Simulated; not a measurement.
**TiO2: 7 runs along one coordinate**

System: TiO2 (C2/m, 6 atoms in the cell).
Method: DFT r2SCAN+U, scalar-relativistic, plane waves, PAW, Ueff = 4 eV on Ti d, no spin polarisation.

The 7 runs differ only in the geometry, by a shift of atoms along one path in a fixed cell. The shift s is measured from run 4: Ti1 moves along the Cartesian direction (−0.71, −0.71, 0.01), and Ti2, O3, O4, O5 and O6 with it in fixed proportion. The structure derives from a Materials Project entry.

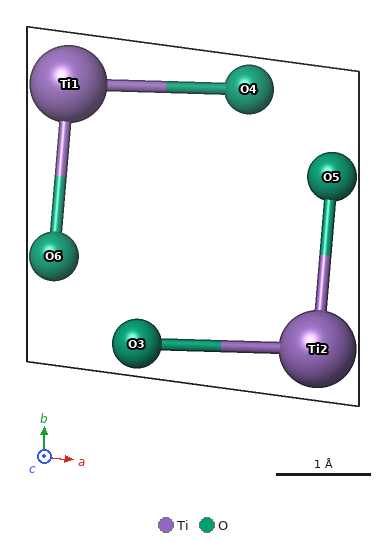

Figure 1. The structure of run 4 (ball-and-stick view of the cell of the calculation, along the c axis; atoms are numbered from 1 in the order of the input). An atom can appear more than once, as a periodic image.

**Input of run 4**
```yaml
crystal:
  lattice:
    - [2.6847585539, -2.6847645963, -0.0201584547]
    - [2.6847585539, 2.6847645963, -0.0201584547]
    - [-2.6485578781, 0.0, 4.8501018565]
  atoms:
    - { symbol: Ti, position: [0.124994486, 0.8453751232, 0.2499992018] }
    - { symbol: Ti, position: [0.875005514, 0.1546248768, 0.7500007982] }
    - { symbol: O, position: [0.3311343551, 0.0980644279, 0.6622704489] }
    - { symbol: O, position: [0.6688656449, 0.9019355721, 0.3377295511] }
    - { symbol: O, position: [0.9188711554, 0.6748217871, 0.8377297255] }
    - { symbol: O, position: [0.0811288446, 0.3251782129, 0.1622702745] }
basis:
  ecutwfc: 500
kpoints:
  mp_grid: { grid: [6, 6, 6] }
hamiltonian:
  xc: r2scan
  hubbard: { sites: [{ species: Ti, l: d, u_eff: 4.0 }] }
scf:
  occupations: { method: gaussian, width: 0.05 }
output:
  forces: true
  stress: true
  eigenvalues: true
```

Command:
```bash
dft run input.yaml --threads 2 --pin off --max-ram 5120MiB --backend cpu --events-out ev --progress --plain --runs-dir out
```

Run 2 differs from it as follows:
```diff
-    - { symbol: Ti, position: [0.124994486, 0.8453751232, 0.2499992018] }
-    - { symbol: Ti, position: [0.875005514, 0.1546248768, 0.7500007982] }
-    - { symbol: O, position: [0.3311343551, 0.0980644279, 0.6622704489] }
-    - { symbol: O, position: [0.6688656449, 0.9019355721, 0.3377295511] }
-    - { symbol: O, position: [0.9188711554, 0.6748217871, 0.8377297255] }
-    - { symbol: O, position: [0.0811288446, 0.3251782129, 0.1622702745] }
+    - { symbol: Ti, position: [0.1249947521, 0.865128451, 0.2499997339] }
+    - { symbol: Ti, position: [0.8750052479, 0.134871549, 0.7500002661] }
+    - { symbol: O, position: [0.3311341312, 0.0867738732, 0.6622700011] }
+    - { symbol: O, position: [0.6688658688, 0.9132261268, 0.3377299989] }
+    - { symbol: O, position: [0.9188713212, 0.6708512496, 0.837730057] }
+    - { symbol: O, position: [0.0811286788, 0.3291487504, 0.162269943] }
```

**Results, with one run withheld**

| run | shift s of Ti1 (Å) | free energy per atom, from the lowest run given (meV) | pressure (GPa) | gap on the mesh (eV) | force along the path (eV/Å) |
| --- | --- | --- | --- | --- | --- |
| 1 | −0.4125 | 131.55 | 6.82 | 3.52 | 7.159 |
| 2 | −0.0750 | ? | ? | ? | ? |
| 3 | −0.0375 | 0.00 | 0.37 | 3.19 | −0.949 |
| 4 | 0.0000 | 7.76 | 0.85 | 3.23 | −1.556 |
| 5 | 0.0750 | 36.96 | 2.45 | 3.31 | −3.230 |
| 6 | 0.1125 | 60.52 | 3.62 | 3.36 | −4.340 |
| 7 | 0.1500 | 91.62 | 5.07 | 3.43 | −5.647 |

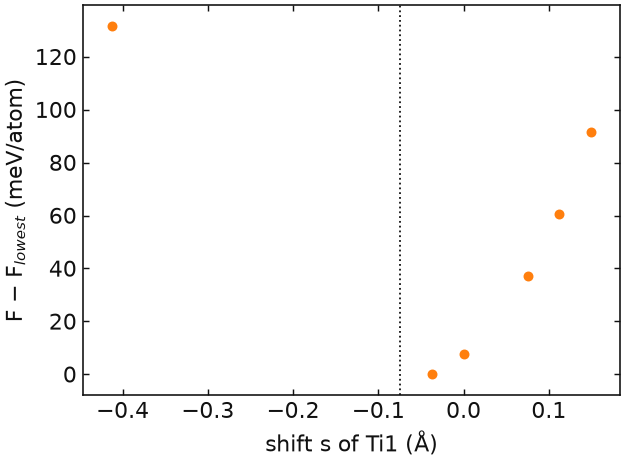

Figure 2. Free energy per atom of the runs given; the dotted line marks run 2.

Estimate the energy of run 2 from the others.

A cubic polynomial in the coordinate, fitted to the 6 runs given, misses them by at most 0.60 meV per atom. With x = s + 0.0187, it reads F = 3.1487 + 180.36 x + 1807.7 x² + 1324.9 x³ (meV per atom). At run 2 it gives −1.51 meV per atom, and the run itself gives −4.32. The slope of the fit gives a force −dF/ds of 0.064 eV/Å along the path (summed over the atoms that move), and the printed forces give −0.447 eV/Å. The fit has its minimum at s = −0.0717 Å. The fit misses that run by 2.81 meV per atom. The gap on the mesh lies between 3.16 eV (run 2) and 3.52 eV (run 1); run 2 has 3.16 eV. These are gaps of this functional on this mesh, which can miss the band edges; they aren't the measured gap.

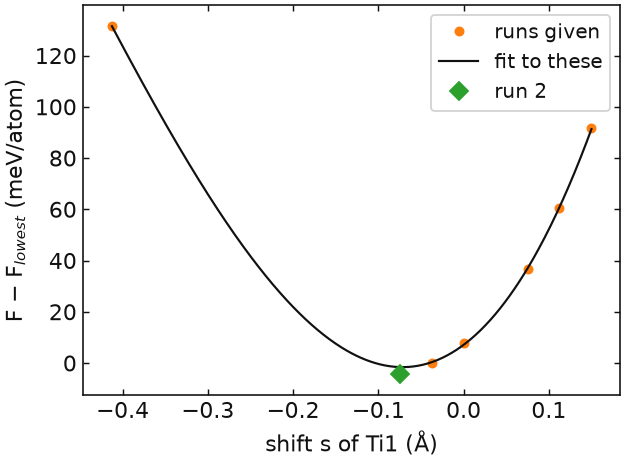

Figure 3. The fit and the withheld run.

**Output, shortened to warnings, some set-up lines, iterations and results (run 2)**
```
Warning: 2 symmetry operations that the atoms keep within the bar at which the run's group was sought (crystal.symmetry.tolerance 1.0e-5, or twice it) were not taken beside the 2 unitary ones that the detection took (of a slab, those that keep its plane). If the more symmetric cell is meant, write the vectors of crystal.lattice to more decimals, or, with the positions in fractional coordinates, …
Basis set: ecut = 500 eV, 1741 PW (Γ), exchange–correlation on 120×120×180 points (64 copies of the dense FFT grid, shifted against one another)
Symmetry: 2 space group operations
k-points: 112 of 216
Initial density: superposition of atomic densities (chi_scale 0.1, normalization cell, long waves of neutral atoms under a Hubbard term (reshape's long-wave potential 0.00 eV rms, cloud 2.26 Å wide))
[...]
SCF iter   1: F=—  HF=-7287.017520 eV  |F-HF|=—  |Δ(HF+E_count)|=         —  Δρ=1.04e-1  dr2=8.11e0  dr2_τ=1.11e0  ethr=3.10e-3  ⟨swp⟩=5.8  Hψ=13708  notcnv=0
SCF iter   2: F=—  HF=-7285.993492 eV  |F-HF|=—  |Δ(HF+E_count)|=    1.02e0  Δρ=4.94e-2  dr2=9.46e-1  dr2_τ=4.05e-1  ethr=3.10e-3  ⟨swp⟩=3.0  Hψ=7652  notcnv=0  defer=191
SCF iter   3: F=—  HF=-7286.103328 eV  |F-HF|=—  |Δ(HF+E_count)|=   1.10e-1  Δρ=2.48e-2  dr2=3.46e-1  dr2_τ=1.86e-2  ethr=1.97e-3  ⟨swp⟩=2.1  Hψ=4920  notcnv=0  defer=191
SCF iter   4: F=—  HF=-7286.170311 eV  |F-HF|=—  |Δ(HF+E_count)|=   6.70e-2  Δρ=8.11e-3  dr2=4.68e-2  dr2_τ=2.74e-3  ethr=7.20e-4  ⟨swp⟩=2.3  Hψ=5000  notcnv=0  defer=191
SCF iter   5: F=—  HF=-7286.172406 eV  |F-HF|=—  |Δ(HF+E_count)|=   2.09e-3  Δρ=1.75e-3  dr2=3.03e-3  dr2_τ=1.19e-4  ethr=9.75e-5  ⟨swp⟩=2.5  Hψ=5419  notcnv=0  defer=192
SCF iter   6: F=—  HF=-7286.172732 eV  |F-HF|=—  |Δ(HF+E_count)|=   3.26e-4  Δρ=6.70e-4  dr2=3.19e-4  dr2_τ=2.28e-5  ethr=6.30e-6  ⟨swp⟩=2.3  Hψ=5194  notcnv=0  defer=186
SCF iter   7: F=—  HF=-7286.172721 eV  |F-HF|=—  |Δ(HF+E_count)|=   1.14e-5  Δρ=3.63e-4  dr2=7.52e-5  dr2_τ=9.54e-6  ethr=6.65e-7  ⟨swp⟩=2.1  Hψ=5040  notcnv=0  defer=184
SCF iter   8: F=—  HF=-7286.172708 eV  |F-HF|=—  |Δ(HF+E_count)|=   1.31e-5  Δρ=6.31e-5  dr2=2.65e-6  dr2_τ=2.62e-7  ethr=1.57e-7  ⟨swp⟩=2.0  Hψ=4937  notcnv=0  defer=184
SCF iter   9: F=-7286.172708 eV  HF=-7286.172708 eV  |F-HF|=5.25e-8  |Δ(HF+E_count)|=   6.29e-7  Δρ=1.10e-5  dr2=7.23e-8  dr2_τ=3.55e-9  ethr=2.08e-10  ⟨swp⟩=9.8  Hψ=16852  …
SCF 1 converged in 9 iterations: F = -7286.172708 eV  dr2 = 7.23e-8
SCF converged after 9 iterations
Free energy (F): -7286.172708 eV
Harris-Foulkes:  -7286.172708 eV  (|F-HF|=5.25e-8)
Internal energy: -7286.172708 eV  (E = F + TS)
E sigma→0 (E₀):  -7286.172708 eV
Fermi energy:    8.489475 eV
--- Per-component energies (eV) ---
  E_band       = -520.346748
  E_kinetic    = 1250.238241
  E_local      = -3597.270004  (includes V_loc(G=0)·N_el)
  E_nonlocal   = 189.090692
  E_hartree    = 1388.329094
  E_xc         = -483.157795
  E_vxc        = -693.804050  (∫ρ·V_xc dr)
  E_hubbard    = 6.249836  (on-site DFT+U / exact-exchange correction)
  E_vhub       = 4.436443  (the Hubbard potential's part of the band-sum identity)
  E_paw        = -2745.955843  (= ΣΔE_a)
  E_vpaw       = -495.548247  (= ΣTr[D̂ρ^β])
  E_aug_tail   = 0.004579  (compensation charges beyond the density's cutoff)
  E_vtau       = 45.848532  (kinetic-family band-sum trace: ∫τ·v_τ [+ j·A + Jᵃ·Aᵃ] dr)
  E_ewald      = -3293.066831
  E_core_change = -0.634678  (= ΣΔE_core)
  E_smearing   = -0.000000  (= −TS)
  E_closure    = -0.000000  (closes the sum)
  Σ components = -7286.172708   (vs F -7286.172708, Δ=0.00e0)
--- Forces (eV/Å), atoms counted from 1 ---
  atom   1  Ti     0.14146351     0.14112482     0.03111442
  atom   2  Ti    -0.14146351    -0.14112482    -0.03111442
  atom   3  O     -0.02641153    -0.02676826    -0.00448029
  atom   4  O      0.02641153     0.02676826     0.00448029
  atom   5  O     -0.00753052    -0.00751010     0.00908735
  atom   6  O      0.00753052     0.00751010    -0.00908735
  max |Σ_I F_I| component: 0.00e0 eV/Å
--- Stress (GPa, compression-positive) ---
        0.157271       0.177455       0.883909
        0.177455       0.147216       0.883110
        0.883907       0.883109      -0.015970
  P = ⅓ Tr σ = 0.0962 GPa (0.962 kbar)
Occupation matrices written to [file]
```

Warnings of the run: near-symmetries of the structure were not used.

Timing: 7 timed runs behind this (r2SCAN+U single point; inputs of 6 atoms) took 20 to 23 s of wall time each (median 21 s), on 2 threads of Arm Neoverse V2. The hosts were shared with other jobs. The program was a development build.
